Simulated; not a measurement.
Consider CdF₂.

Space group Fm-3m.

```
Cd F
1.0
     5.38800    0.00000    0.00000
     0.00000    5.38800    0.00000
     0.00000    0.00000    5.38800
Cd F
4 8
Direct
  0.00000 0.00000 0.00000
  0.50000 0.50000 0.00000
  0.50000 0.00000 0.50000
  0.00000 0.50000 0.50000
  0.25000 0.25000 0.25000
  0.75000 0.75000 0.25000
  0.75000 0.25000 0.75000
  0.25000 0.75000 0.75000
  0.75000 0.25000 0.25000
  0.25000 0.75000 0.25000
  0.25000 0.25000 0.75000
  0.75000 0.75000 0.75000
```

Level of theory: DFT r2SCAN, scalar-relativistic, plane waves, PAW.

Which states lie at the band edges, or at the Fermi level if it is a metal?

It is gapped, with a Kohn–Sham gap of 3.8 eV on the k-point mesh.
- The top of the valence band: F 2p (85 %) and Cd 4d (15 %) by Löwdin projection on a minimal orbital set; in space F about 85 % and Cd about 15 %.
- The bottom of the conduction band: Cd 5s (80 %) and F 2s (15 %) by Löwdin projection on a minimal orbital set; in space F about 55 % and Cd about 45 %. The two measures disagree here: the projection uses a minimal set of atomic orbitals, while the spatial cells share out diffuse density by volume.

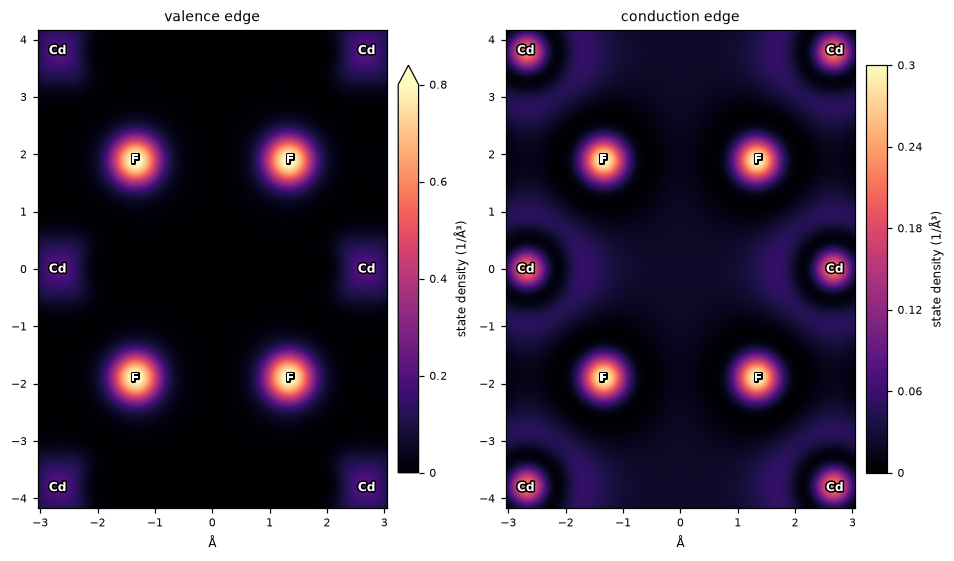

Computed densities of these states (windows −0.6 to 0.0 eV and +3.8 to +4.4 eV about the valence-band maximum) on the (011) plane of the conventional cell.

Core electrons are frozen (PAW), so the fields are smoothed inside the atomic spheres.

The run took 7.6 s on 1 thread of Arm Neoverse N1, on a shared host, peak memory 0.42 GiB.
